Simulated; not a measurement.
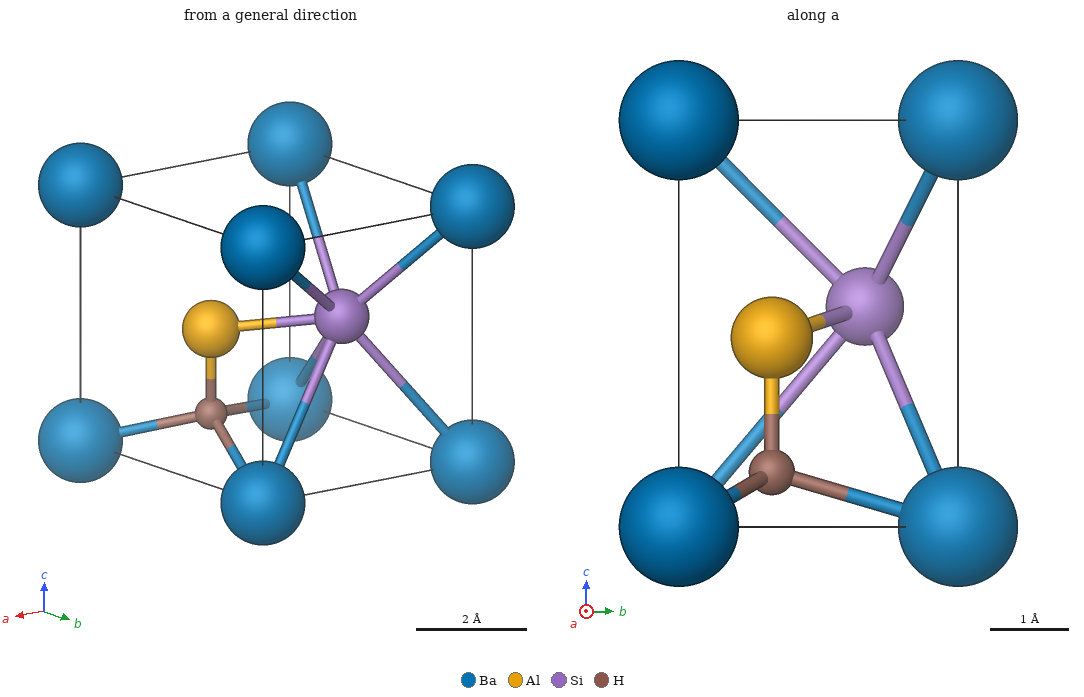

Ball-and-stick representation of a periodic structure, projected from a general direction and along the a axis. Lines trace the edges of the conventional unit cell.

Question: Which compound is drawn?

Answer: BaAlSiH. The cell holds 1 Ba, 1 Al, 1 Si, 1 H, counting shared atoms by their share.

Question: Give the space group.

Answer: P3m1 (No. 156), with Ba on 1a, Al on 1c, Si on 1b and H on 1c.

Question: To which atoms is each H bonded?

Answer: Each H has three Ba and one Al in a distorted tetrahedral arrangement (about 2.5 Å to Ba, 1.7 Å to Al).

It goes back to a structure listed in the Materials Project. The cell was then strained or its atoms displaced on purpose. A calculation with the program used it as input.

Cost: the PBEsol single point behind this (4 atoms in its input) took 8.2 s on one thread (processor not recorded). The program was a development build.
